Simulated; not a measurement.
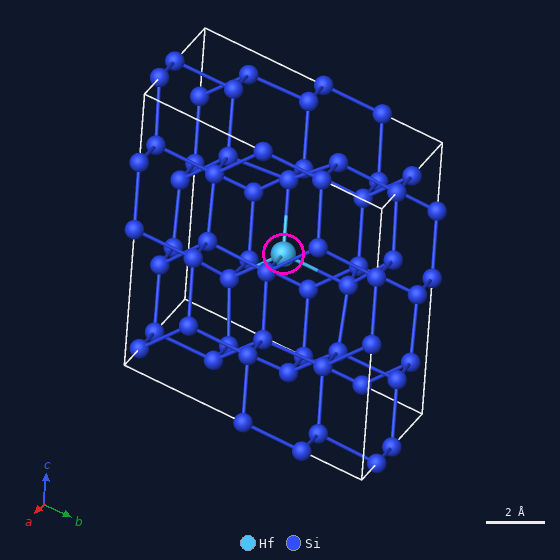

This ball-and-stick model is shown slightly off an axis. One supercell is framed, with atoms on its boundary repeated. The host is Si, in a cell of 32 sites, and the cell is neutral. A ring marks the defect's site.

Which defect is modelled here, and what are its neighbours?

Hafnium on a silicon site (a substitutional impurity). It is bonded to four Si in a tetrahedral arrangement at about 2.6 Å.

The atoms were relaxed in the host's cell with DFT PBEsol, scalar-relativistic, plane waves, PAW.

Cost: the PBEsol relaxation behind this (32 atoms in its input) took 13 s of wall time on 8 threads of Arm Neoverse V2, with a peak memory of 1.1 GiB. The machine was shared, so the time is rough. The program was a development build.
